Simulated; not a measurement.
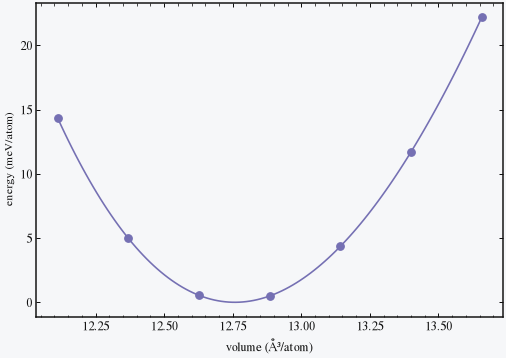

The figure shows the energy against volume for Cu₂O, space group Pn-3m (No. 224).

Cell as given: a = 4.260 Å, b = 4.260 Å, c = 4.260 Å, α = 90.00°, β = 90.00°, γ = 90.00°; 6 atoms.

Method: plane-wave DFT, no spin polarisation; energies at scaled volumes of the given cell, shape and fractions fixed, counted from the fit's minimum, third-order Birch-Murnaghan fit. Level: r2SCAN.

- k mesh: 6×6×6
- occupations: Fermi–Dirac
- smearing width: 0.05 eV
- potentials: built-in PAW
- wave cutoff: 500 eV
- density cutoff: 2000 eV

This calculation gives: equilibrium volume 12.76 Å³/atom and bulk modulus 127 GPa.

Now the level changes from r2SCAN to PBEsol. The second calculation uses wave cutoff 420.0 eV. What happens?

The equilibrium volume falls from 12.76 to 12.55 Å³/atom (−1.6 %) and the bulk modulus rises from 127 to 131 GPa (+3.1 %).

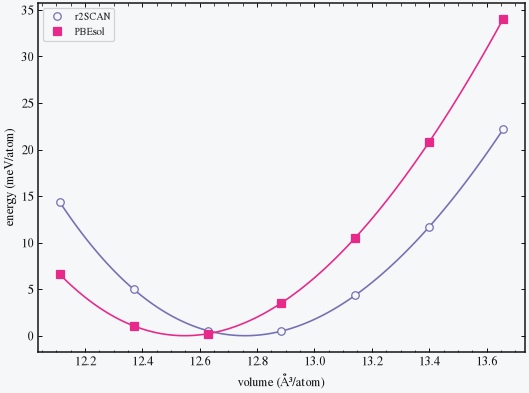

The two results together.

V0 and the bulk modulus come from third-order Birch–Murnaghan fits.

Cost: 16 timed runs behind this (inputs of 6 atoms) needed 2.8 to 45 s of wall time each (median 5.7 s), on one thread of Intel Xeon at 2.3 GHz. The hosts were shared with other jobs. The program was a development build.
